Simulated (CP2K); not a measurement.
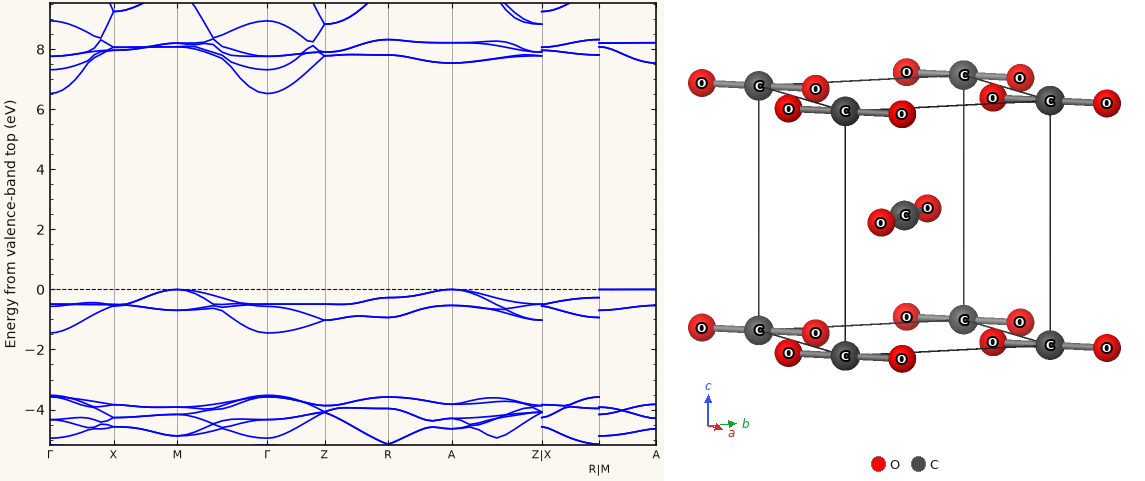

Band structure, beside the structure. Energies are counted from the top of the valence band.

System: CO2, space group P4_2/mnm, 6 atoms in the cell; a = 4.227 Å, c = 4.688 Å (tetragonal axes).

Method: LDA, GTH_POTENTIALS O GTH-PADE-q6, C GTH-PADE-q4; TZVP-MOLOPT-PBE-GTH basis, no spin polarisation, no spin-orbit coupling, 6×6×6 k mesh (CP2K 2026.2).

> What does the band structure say about the gap?

The bands leave a gap. The gap along this path is 6.52 eV and indirect, from the valence-band top at A to the conduction-band bottom at Γ; the smallest direct gap is 7.01 eV, at Γ.

> How much do the top valence band and the lowest conduction band disperse along the path?

The top valence band spans 0.5 eV and the lowest conduction band 1.6 eV.

> What are the direct gaps at A, Γ and Z?

The direct gaps are 7.54 eV at A, 7.01 eV at Γ and 8.27 eV at Z.

> How many bands meet at the valence-band top?

Two bands meet at the valence-band top at A: it is doubly degenerate (spin aside).

The basis of atomic orbitals isn't converged, which shifts gaps and empty levels. LDA, GGA and most meta-GGA functionals understate gaps. The cell comes from a database of computed structures, and whether it is the stable form of this composition wasn't checked.

Cost: the LDA band structure behind this (6 atoms in its input) took 21 s of wall time on one thread of Arm Neoverse V1. Command: `OMP_NUM_THREADS=1 cp2k.psmp -i co2_bands.inp -o co2_bands.out`. The host was shared, so the time is rough.
